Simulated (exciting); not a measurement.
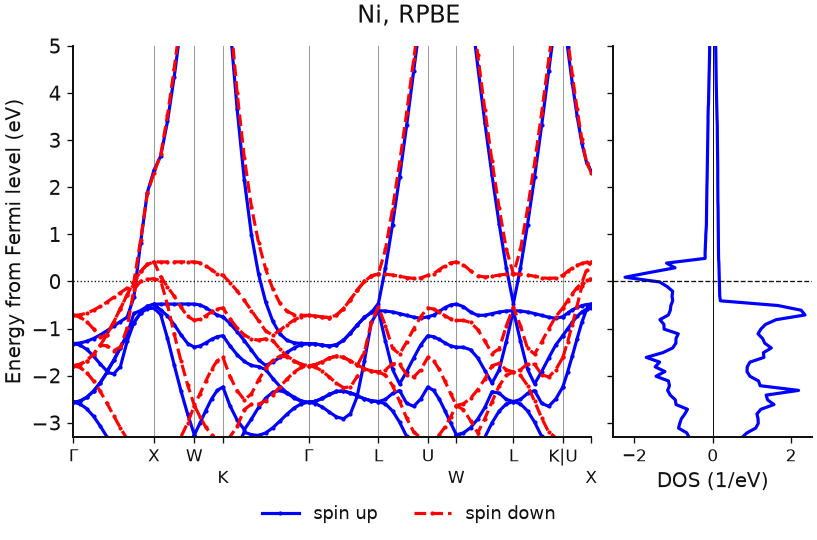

Band structure and density of states. Energies are counted from the Fermi level. Spin-down states are drawn negative.

Question: What lattice type does the k path imply?

Answer: A face-centred cubic lattice: the path Γ–X–W–K–Γ–L–U–W–L–K|U–X runs through the special points of its Brillouin zone.

Input of the run:

```xml
<input>
  <title>Ni</title>
  <structure speciespath="./" tshift="false">
    <crystal scale="1">
      <basevect>0.000000000000 3.283536964933 3.283536964933</basevect>
      <basevect>3.283536964933 0.000000000000 3.283536964933</basevect>
      <basevect>3.283536964933 3.283536964933 0.000000000000</basevect>
    </crystal>
    <species speciesfile="Ni.xml" rmt="2">
      <atom coord="0.000000000000 0.000000000000 0.000000000000" bfcmt="0 0 -8"/>
    </species>
  </structure>
  <groundstate do="fromscratch" ngridk="13 13 13" rgkmax="9" gmaxvr="14" lmaxapw="10" lmaxmat="10" lmaxvr="8" stype="Fermi Dirac" swidth="0.00183747" nempty="20" ValenceRelativity="iora*" epsengy="1e-05" epspot="1e-05" maxscl="90" outputlevel="normal">
    <libxc exchange="XC_GGA_X_RPBE" correlation="XC_GGA_C_PBE"/>
    <spin reducebf="0.5"/>
  </groundstate>
  <properties>
    <bandstructure>
      <plot1d>
        <path steps="80">
          <point coord="0 0 0" label="G"/>
          <point coord="0.5 0 0.5" label="X"/>
          <point coord="0.5 0.25 0.75" label="W"/>
          <point coord="0.375 0.375 0.75" label="K"/>
          <point coord="0 0 0" label="G"/>
          <point coord="0.5 0.5 0.5" label="L"/>
          <point coord="0.625 0.25 0.625" label="U"/>
          <point coord="0.5 0.25 0.75" label="W"/>
          <point coord="0.5 0.5 0.5" label="L"/>
          <point coord="0.375 0.375 0.75" label="K" breakafter="true"/>
          <point coord="0.625 0.25 0.625" label="U"/>
          <point coord="0.5 0 0.5" label="X"/>
        </path>
      </plot1d>
    </bandstructure>
    <dos nwdos="300" winddos="-0.6 0.5" inttype="tetra" ngrdos="100" nsmdos="0"/>
  </properties>
</input>
```

System: fcc Ni, space group Fm-3m, 1 atom in the primitive cell.

Level of theory: RPBE, all-electron LAPW+lo, shipped species files, valence relativity iora*, collinear spin, ferromagnetic start, no spin-orbit coupling, 13×13×13 k mesh, Fermi-Dirac smearing of 0.05 eV; code exciting.

Question: Is there a gap at the Fermi level?

Answer: A metal: bands cross the Fermi level along this path.

Question: On which lines of the path do bands cross the Fermi level?

Answer: Bands cross the Fermi level on Γ–X, X–W, K–Γ, Γ–L, L–U, W–L, L–K and U–X, and not on W–K and U–W.

Question: Is the cell magnetic? Give the net moment.

Answer: The two spin channels differ: the cell has a net moment of 0.6 μB, with spin up in the majority.

Question: What is the density of states at the Fermi level?

Answer: The density of states is about 1.8 per eV and cell at the Fermi level (mean within 0.1 eV) and changes fast nearby: within 0.3 eV it runs from 1.1 to 2.4 per eV and cell.

The run ends ferromagnetic, with 0.63 μB a cell. Bands are joined in order of energy, so crossings between the computed points show as kinks or gaps.

The RPBE band structure behind this took 92 s (wall time) on one thread of Arm Neoverse V2. Launch command: `OMP_NUM_THREADS=1 exciting_smp`. The host was shared with other jobs, which can slow a run.
